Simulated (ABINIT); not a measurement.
## Single-point calculation, with input and output: CuO

The run: single-point calculation of CuO (P1, 4 atoms in the cell). Method and program: Kohn-Sham DFT of a periodic cell, PBE, JTH PAW PBE v2.0, no spin polarisation (ABINIT 10.8.3).

The structure derives from a Materials Project entry.

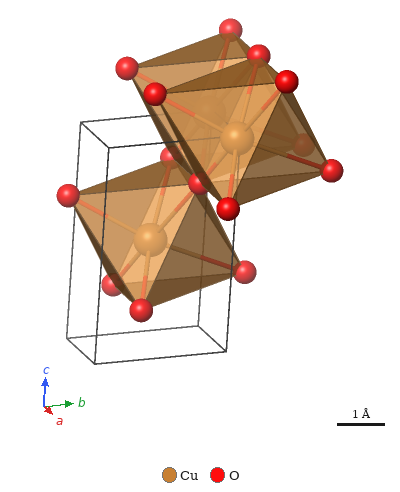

Figure 1. The input geometry (polyhedral view of the cell of the calculation, seen slightly off an axis; polyhedra are completed across the faces of the cell).

Summary:

| quantity | value |
| --- | --- |
| outcome | converged |
| space group (tolerance 0.01 Å) | P1 (1) |
| electrons treated | 50 |
| free energy | −11649.7964 eV |
| Fermi energy | 6.226 eV |
| gap on the k-point mesh | none (metallic) |
| pressure | 5.40 GPa |
| largest force (length of the vector) | 1.211 eV/Å |
| hardware | 4 threads of Arm Neoverse V1, 24 GiB of memory available, shared host |
| wall time | 3.3 min (CPU time 13 min) |
| peak memory | 0.76 GiB |

The run has no spin polarisation, so a magnetic state may lie lower.

Input:
```
pp_dirpath "./"
pseudos "Cu.GGA_PBE-JTH.xml, O.GGA_PBE-JTH.xml"

structure "poscar:POSCAR"
natom 4
chkprim 0
chksymtnons 0
tolsym 1.0e-6

ecut 26.0
pawecutdg 48.0
pawxcdev 0

kptopt 1
ngkpt 10 10 6
nshiftk 1
shiftk 0.0 0.0 0.0

ixc 11

nband 30
occopt 3
tsmear 0.05 eV

nstep 100
tolvrs 1.0e-9

iomode 3
prtwf 0
prteig 0
prtebands 0
enunit 2
prtden 1
prtvha 1
prtvclmb 1
prtpot 1
```

File POSCAR:
```
CuO
1.0
    0.0000000000     -2.1165600000     -2.1165600000
   -2.1165600000      0.0000000000     -2.1165600000
    2.1165600000      2.1165600000     -4.2331200000
Cu O
2 2
Direct
    0.5038875400      0.4769880100      0.4880064000  Cu
    0.0038875400      0.9769880100      0.9880064000  Cu
    0.7461124600      0.7730119900      0.7619936000  O
    0.2461124600      0.2730119900      0.2619936000  O
```

Command:
```bash
mpirun --bind-to none -np 4 abinit run.abi > log 2>&1
```

What the program printed:
```
.Version 10.8.3 of ABINIT
 Symmetries : the unit cell is not primitive
================================================================================
 Values of the parameters that define the memory need of the present run
     intxc =       0    ionmov =       0      iscf =      17    lmnmax =      18
     lnmax =       6     mgfft =      48  mpssoang =       3    mqgrid =    3001
     natom =       4  nloc_mem =       2    nspden =       1   nspinor =       1
    nsppol =       1      nsym =       2    n1xccc =       1    ntypat =       2
    occopt =       3   xclevel =       2
       mpw =        1642          nfft =       34992          nkpt =         304
Pmy_natom=         1
 PAW method is used; the additional fine FFT grid is defined by:
   mgfftf=        64    nfftf =     82944
================================================================================
================================================================================

--------------------------------------------------------------------------------
------------- Echo of variables that govern the present computation ------------
--------------------------------------------------------------------------------
 -outvars: echo values of preprocessed input variables --------
            acell      1.0000000000E+00  1.0000000000E+00  1.0000000000E+00 Bohr
              amu      6.35460000E+01  1.59994000E+01
          chkprim           0
      chksymtnons           0
             ecut      2.60000000E+01 Hartree
           enunit           2
                       outvar_i_n : Printing only first  50 k-points.
              ixc          11
                       outvar_i_n : Printing only first  50 k-points.
         kptrlatt       10    0    0      0   10    0      0    0    6
          kptrlen      5.65645647E+01
            natom           4
            nband          30
            ngfft          27      27      48
          ngfftdg          36      36      64
             nkpt         304
            nstep         100
             nsym           2
           ntypat           2
                       prtocc : prtvol=0, do not print more k-points.
           occopt           3
        pawecutdg      4.80000000E+01 Hartree
         pawxcdev           0
        prtebands           0
           prteig           0
           prtpot           1
         prtvclmb           1
           prtvha           1
            prtwf           0
            rprim      0.0000000000E+00 -3.9997187291E+00 -3.9997187291E+00
                      -3.9997187291E+00  0.0000000000E+00 -3.9997187291E+00
                       3.9997187291E+00  3.9997187291E+00 -7.9994374581E+00
           tolsym      1.00000000E-06
           tolvrs      1.00000000E-09
           tsmear      1.83746611E-03 Hartree
            typat      1  1  2  2
           useylm           1
                       outvars : Printing only first  50 k-points.
           xangst      2.3321083538E-02 -3.3613385678E-02 -4.1418716061E+00
                       2.3321083538E-02  2.0829466143E+00 -6.2584316061E+00
                      -2.3321083538E-02  3.3613385678E-02 -6.4409283939E+00
                      -2.3321083538E-02  3.3613385678E-02 -2.2078083939E+00
            xcart      4.4070460847E-02 -6.3520093097E-02 -7.8270029842E+00
                       4.4070460847E-02  3.9361986360E+00 -1.1826721713E+01
                      -4.4070460847E-02  6.3520093097E-02 -1.2171590661E+01
                      -4.4070460847E-02  6.3520093097E-02 -4.1721532030E+00
             xred      5.0388754000E-01  4.7698801000E-01  4.8800640000E-01
                       3.8875400000E-03  9.7698801000E-01  9.8800640000E-01
                       7.4611246000E-01  7.7301199000E-01  7.6199360000E-01
                       2.4611246000E-01  2.7301199000E-01  2.6199360000E-01
            znucl       29.00000    8.00000

================================================================================

 chkinp: Checking input parameters for consistency.

================================================================================
== DATASET  1 ==================================================================

--- !DatasetInfo
iteration_state: {dtset: 1, }
dimensions: {natom: 4, nkpt: 304, mband: 30, nsppol: 1, nspinor: 1, nspden: 1, mpw: 1642, }
cutoff_energies: {ecut:  26.0, pawecutdg:  48.0, }
electrons: {nelect:   5.00000000E+01, charge:   0.00000000E+00, occopt:   3.00000000E+00, tsmear:   1.83746611E-03, }
meta: {optdriver: 0, ionmov: 0, optcell: 0, iscf: 17, paral_kgb: 0, }
...

 Exchange-correlation functional for the present dataset will be:
  GGA: Perdew-Burke-Ernzerhof functional - ixc=11
  J.P.Perdew, K.Burke, M.Ernzerhof, PRL 77, 3865 (1996)

 Real(R)+Recip(G) space primitive vectors, cartesian coordinates (Bohr,Bohr^-1):
 R(1)=  0.0000000 -3.9997187 -3.9997187  G(1)=  0.0625044 -0.1875132 -0.0625044
 R(2)= -3.9997187  0.0000000 -3.9997187  G(2)= -0.1875132  0.0625044 -0.0625044
 R(3)=  3.9997187  3.9997187 -7.9994375  G(3)=  0.0625044  0.0625044 -0.0625044
 Unit cell volume ucvol=  2.5594600E+02 bohr^3
 Angles (23,13,12)=  7.32213451E+01  7.32213451E+01  6.00000000E+01 degrees

 Coarse grid specifications (used for wave-functions):

 getcut: wavevector=  0.0000  0.0000  0.0000  ngfft=  27  27  48
         ecut(hartree)=     26.000   => boxcut(ratio)=   2.00474

 Fine grid specifications (used for densities):

 getcut: wavevector=  0.0000  0.0000  0.0000  ngfft=  36  36  64
         ecut(hartree)=     48.000   => boxcut(ratio)=   2.04067

--- Pseudopotential description ------------------------------------------------
- pspini: atom type   1  psp file is ./Cu.GGA_PBE-JTH.xml
 Pseudopotential format is: paw10
 basis_size (lnmax)=  6 (lmn_size= 18), orbitals=   0   0   1   1   2   2
 Spheres core radius: rc_sph= 2.00090475
 Shapefunction is SIN type: shapef(r)=[sin(pi*r/rshp)/(pi*r/rshp)]**2
 Radius for shape functions =  1.80603571
 Compensation charge density is not taken into account in XC energy/potential

- pspini: atom type   2  psp file is ./O.GGA_PBE-JTH.xml
 Pseudopotential format is: paw10
 basis_size (lnmax)=  4 (lmn_size=  8), orbitals=   0   0   1   1
 Spheres core radius: rc_sph= 1.41465230
 Shapefunction is SIN type: shapef(r)=[sin(pi*r/rshp)/(pi*r/rshp)]**2
 Radius for shape functions =  1.20231231
 Compensation charge density is not taken into account in XC energy/potential

   4.18034755E+03                                ecore*ucvol(ha*bohr**3)
--------------------------------------------------------------------------------

================================================================================

--- !BeginCycle
iteration_state: {dtset: 1, }
solver: {iscf: 17, nstep: 100, nline: 4, wfoptalg: 10, }
tolerances: {tolvrs: 1.00E-09, }
...

     iter   Etot(hartree)      deltaE(h)  residm     nres2
 ETOT  1  -417.88418773401    -4.179E+02 4.637E+01 2.406E+01
 ETOT  2  -428.56456455874    -1.068E+01 3.800E-01 2.103E+02
 ETOT  3  -428.25019087013     3.144E-01 1.411E-01 6.571E+01
 ETOT  4  -428.19875392847     5.144E-02 9.533E-02 2.701E+01
 ETOT  5  -428.12809022013     7.066E-02 1.202E-02 2.794E+00
 ETOT  6  -428.12134377979     6.746E-03 9.273E-02 1.438E-01
 ETOT  7  -428.12212485649    -7.811E-04 1.125E-02 1.900E-02
 ETOT  8  -428.12212238754     2.469E-06 7.479E-03 9.850E-03
 ETOT  9  -428.12212320495    -8.174E-07 2.427E-03 4.979E-04
 ETOT 10  -428.12212313977     6.518E-08 2.803E-03 1.792E-04
 ETOT 11  -428.12212275628     3.835E-07 7.148E-04 1.159E-05
 ETOT 12  -428.12212276007    -3.789E-09 1.211E-03 1.311E-06
 ETOT 13  -428.12212276231    -2.234E-09 5.998E-04 7.129E-07
 ETOT 14  -428.12212276049     1.821E-09 1.090E-03 9.077E-08
 ETOT 15  -428.12212276041     7.344E-11 4.667E-04 1.278E-08
 ETOT 16  -428.12212276046    -4.371E-11 6.798E-04 7.337E-09
 ETOT 17  -428.12212276045     4.093E-12 4.896E-04 6.004E-09
 ETOT 18  -428.12212276044     1.023E-11 3.421E-04 8.782E-10

 At SCF step   18       nres2   =  8.78E-10 < tolvrs=  1.00E-09 =>converged.

 Cartesian components of stress tensor (hartree/bohr^3)
  sigma(1 1)= -8.54513087E-05  sigma(3 2)= -3.57715283E-05
  sigma(2 2)= -1.10820682E-04  sigma(3 1)=  2.34056426E-05
  sigma(3 3)= -3.54579866E-04  sigma(2 1)= -8.12311061E-06

--- !ResultsGS
iteration_state: {dtset: 1, }
comment   : Summary of ground state results
lattice_vectors:
- [  0.0000000,  -3.9997187,  -3.9997187, ]
- [ -3.9997187,   0.0000000,  -3.9997187, ]
- [  3.9997187,   3.9997187,  -7.9994375, ]
lattice_lengths: [   5.65646,    5.65646,    9.79727, ]
lattice_angles: [ 73.221,  73.221,  60.000, ] # degrees, (23, 13, 12)
lattice_volume:   2.5594600E+02
convergence: {deltae:  1.023E-11, res2:  8.782E-10, residm:  3.421E-04, diffor: null, }
etotal    :  -4.28122123E+02
entropy   :   0.00000000E+00
fermie    :   2.28805182E-01
cartesian_stress_tensor: # hartree/bohr^3
- [ -8.54513087E-05,  -8.12311061E-06,   2.34056426E-05, ]
- [ -8.12311061E-06,  -1.10820682E-04,  -3.57715283E-05, ]
- [  2.34056426E-05,  -3.57715283E-05,  -3.54579866E-04, ]
pressure_GPa:   5.4022E+00
xred      :
- [  5.0389E-01,   4.7699E-01,   4.8801E-01, Cu]
- [  3.8875E-03,   9.7699E-01,   9.8801E-01, Cu]
- [  7.4611E-01,   7.7301E-01,   7.6199E-01,  O]
- [  2.4611E-01,   2.7301E-01,   2.6199E-01,  O]
cartesian_forces: # hartree/bohr
- [ -4.31061111E-03,   6.15047431E-03,  -2.23133569E-02, ]
- [ -4.31061111E-03,   6.15047431E-03,  -2.23133569E-02, ]
- [  4.31061111E-03,  -6.15047431E-03,   2.23133569E-02, ]
- [  4.31061111E-03,  -6.15047431E-03,   2.23133569E-02, ]
force_length_stats: {min:   2.35434831E-02, max:   2.35434831E-02, mean:   2.35434831E-02, }
...

 Integrated electronic density in atomic spheres:
 ------------------------------------------------
 Atom  Sphere_radius  Integrated_density
    1        2.00090         17.26355949
    2        2.00090         17.26355949
    3        1.41465          4.49735384
    4        1.41465          4.49735384

================================================================================

 ----iterations are completed or convergence reached----

 Mean square residual over all n,k,spin=   30.006E-08; max=  34.209E-05
 reduced coordinates (array xred) for    4 atoms
       0.503887540000      0.476988010000      0.488006400000
       0.003887540000      0.976988010000      0.988006400000
       0.746112460000      0.773011990000      0.761993600000
       0.246112460000      0.273011990000      0.261993600000
 rms dE/dt=  1.2918E-01; max dE/dt=  1.8582E-01; dE/dt below (all hartree)
    1      -0.064778653999     -0.106612741611     -0.185886768269
    2      -0.064778653999     -0.106612741611     -0.185886768269
    3       0.064515314365      0.106364025246      0.185819708132
    4       0.064515314365      0.106364025246      0.185819708132

 cartesian coordinates (angstrom) at end:
    1      0.02332108353840    -0.03361338567840    -4.14187160607600
    2      0.02332108353840     2.08294661432160    -6.25843160607600
    3     -0.02332108353840     0.03361338567840    -6.44092839392400
    4     -0.02332108353840     0.03361338567840    -2.20780839392400

 cartesian forces (hartree/bohr) at end:
    1     -0.00431061110645     0.00615047430509    -0.02231335688797
    2     -0.00431061110645     0.00615047430509    -0.02231335688797
    3      0.00431061110645    -0.00615047430509     0.02231335688797
    4      0.00431061110645    -0.00615047430509     0.02231335688797
 frms,max,avg= 1.3592836E-02 2.2313357E-02  -1.299E-05 -1.482E-05 -1.810E-05 h/b

 cartesian forces (eV/Angstrom) at end:
    1     -0.22166053533033     0.31627010494197    -1.14739894429462
    2     -0.22166053533033     0.31627010494197    -1.14739894429462
    3      0.22166053533033    -0.31627010494197     1.14739894429462
    4      0.22166053533033    -0.31627010494197     1.14739894429462
 frms,max,avg= 6.9897175E-01 1.1473989E+00  -6.681E-04 -7.621E-04 -9.307E-04 e/A
 length scales=  1.000000000000  1.000000000000  1.000000000000 bohr
              =  0.529177210544  0.529177210544  0.529177210544 angstroms
 Fermi (or HOMO) energy (hartree) =   0.22881   Average Vxc (hartree)=  -0.43770
 Eigenvalues (hartree) for nkpt= 304  k points:
 kpt#   1, nband= 30, wtk=  0.00167, kpt=  0.0000  0.0000  0.0000 (reduced coord)
  -3.89439   -3.89435   -2.32968   -2.32942   -2.32793   -2.32754   -2.32740   -2.32730
  -0.49427   -0.44787   -0.04899    0.04230    0.04857    0.09898    0.10921    0.11060
   0.13767    0.14495    0.15909    0.16037    0.16876    0.17143    0.17588    0.18585
   0.24836    0.25433    0.27774    0.44269    0.57426    0.73510
      occupation numbers for kpt#   1
   2.00000    2.00000    2.00000    2.00000    2.00000    2.00000    2.00000    2.00000
   2.00000    2.00000    2.00000    2.00000    2.00000    2.00000    2.00000    2.00000
   2.00000    2.00000    2.00000    2.00000    2.00000    2.00000    2.00000    2.00000
   0.00005    0.00000    0.00000    0.00000    0.00000    0.00000
 prteigrs : prtvol=0 or 1, do not print more k-points.

 Fermi (or HOMO) energy (eV) =   6.22611   Average Vxc (eV)= -11.91047
 Eigenvalues (   eV  ) for nkpt= 304  k points:
 kpt#   1, nband= 30, wtk=  0.00167, kpt=  0.0000  0.0000  0.0000 (reduced coord)
-105.97183 -105.97053  -63.39389  -63.38673  -63.34623  -63.33566  -63.33182  -63.32903
 -13.44982  -12.18708   -1.33310    1.15117    1.32155    2.69351    2.97181    3.00970
   3.74619    3.94434    4.32896    4.36379    4.59232    4.66472    4.78591    5.05723
   6.75809    6.92065    7.55782   12.04629   15.62633   20.00309
 prteigrs : prtvol=0 or 1, do not print more k-points.

--- !EnergyTerms
iteration_state     : {dtset: 1, }
comment             : Components of total free energy in Hartree
kinetic             :  3.69045988707356E+01
hartree             :  9.72611595612755E+01
xc                  : -1.12842011483893E+01
Ewald energy        : -2.58062203102603E+02
psp_core            :  1.63329278501046E+01
local_psp           : -2.47229526430016E+02
PAW spherical_terms : -6.20439275698446E+01
internal            : -4.28121171968737E+02
'-kT*entropy'       : -9.53075453910284E-04
total_energy        : -4.28122125044191E+02
total_energy_eV     : -1.16497965050277E+04
...

--- !EnergyTermsDC
iteration_state     : {dtset: 1, }
comment             : '"Double-counting" decomposition of free energy'
band_energy         : -4.17951403255415E+01
Ewald energy        : -2.58062203102603E+02
psp_core            :  1.63329278501046E+01
xc_dc               : -9.39300665029559E+01
PAW spherical_terms : -5.06666876039929E+01
internal            : -4.28121169684989E+02
'-kT*entropy'       : -9.53075453910284E-04
total_energy_dc     : -4.28122122760443E+02
total_energy_dc_eV  : -1.16497964428837E+04
...

--- !EnergyTermsWithPAWCore
iteration_state     : {dtset: 1, }
comment             : 'Components of total free energy, including PAW core contributions'
Total energy        : -3.46039271901955E+03
Total energy DC     : -3.46039271673580E+03
Total energy (eV)   : -9.41620828400215E+04
Total energy DC (eV): -9.41620827778775E+04
...

 Cartesian components of stress tensor (hartree/bohr^3)
  sigma(1 1)= -8.54513087E-05  sigma(3 2)= -3.57715283E-05
  sigma(2 2)= -1.10820682E-04  sigma(3 1)=  2.34056426E-05
  sigma(3 3)= -3.54579866E-04  sigma(2 1)= -8.12311061E-06

-Cartesian components of stress tensor (GPa)         [Pressure=  5.4022E+00 GPa]
- sigma(1 1)= -2.51406430E+00  sigma(3 2)= -1.05243470E+00
- sigma(2 2)= -3.26045702E+00  sigma(3 1)=  6.88617781E-01
- sigma(3 3)= -1.04320998E+01  sigma(2 1)= -2.38990165E-01

== END DATASET(S) ==============================================================
================================================================================

 -outvars: echo values of variables after computation  --------
            acell      1.0000000000E+00  1.0000000000E+00  1.0000000000E+00 Bohr
           etotal     -4.2812212276E+02
            fcart     -4.3106111064E-03  6.1504743051E-03 -2.2313356888E-02
                      -4.3106111064E-03  6.1504743051E-03 -2.2313356888E-02
                       4.3106111064E-03 -6.1504743051E-03  2.2313356888E-02
                       4.3106111064E-03 -6.1504743051E-03  2.2313356888E-02
            rprim      0.0000000000E+00 -3.9997187291E+00 -3.9997187291E+00
                      -3.9997187291E+00  0.0000000000E+00 -3.9997187291E+00
                       3.9997187291E+00  3.9997187291E+00 -7.9994374581E+00
           strten     -8.5451308706E-05 -1.1082068172E-04 -3.5457986553E-04
                      -3.5771528254E-05  2.3405642642E-05 -8.1231106118E-06
           xangst      2.3321083538E-02 -3.3613385678E-02 -4.1418716061E+00
                       2.3321083538E-02  2.0829466143E+00 -6.2584316061E+00
                      -2.3321083538E-02  3.3613385678E-02 -6.4409283939E+00
                      -2.3321083538E-02  3.3613385678E-02 -2.2078083939E+00
             xred      5.0388754000E-01  4.7698801000E-01  4.8800640000E-01
                       3.8875400000E-03  9.7698801000E-01  9.8800640000E-01
                       7.4611246000E-01  7.7301199000E-01  7.6199360000E-01
                       2.4611246000E-01  2.7301199000E-01  2.6199360000E-01
 Calculation completed.
```

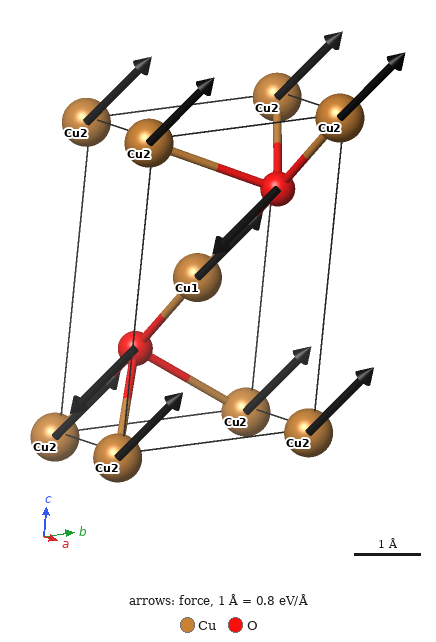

Figure 2. Forces on the atoms as black arrows (ball-and-stick view of the cell of the calculation, seen slightly off an axis; atoms are numbered from 1 in the order of the input). The largest act on Cu1, Cu2 (1.21 eV/Å); O3, O4 (1.21 eV/Å). The geometry is not a stationary point of this energy.
